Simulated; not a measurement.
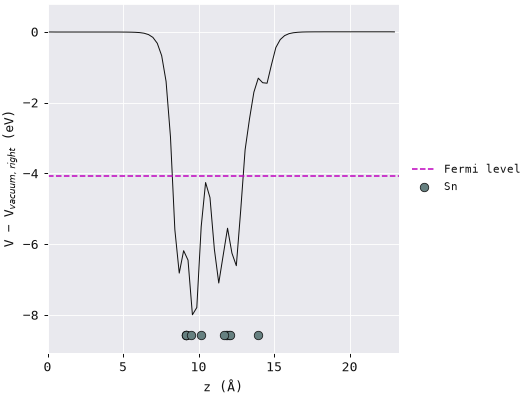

Write a caption with the findings.

Plane-averaged electrostatic potential energy of an electron across the slab; circles at the bottom mark the heights of the atoms. System: a (110) slab cut from Sn (Fd-3m), 12 atoms in the cell, the slab at its places in the relaxed adsorbed structure. DFT PBE+D3(BJ), scalar-relativistic, plane waves, PAW, no spin polarisation, 2×3×1 k mesh, 420 eV cutoff, Gaussian smearing of 0.1 eV.

The work function is 4.07 eV on the top face and 4.06 eV on the bottom face. The two vacuum levels nearly agree, so the slab has next to no dipole along its normal. The outermost atoms are 4.7 Å apart, which leaves 18.5 Å of vacuum in a cell 23.3 Å high.

The atoms aren't at rest in this cell (largest force 0.9 eV/Å), so the relaxed material can differ.

Timing: the PBE+D3(BJ) single point behind this (12 atoms in its input) needed 7.6 s of wall time on 4 threads of Intel Xeon 6975P-C (Granite Rapids), with a peak memory of 2.4 GiB. The host was shared, and the program was a development build.
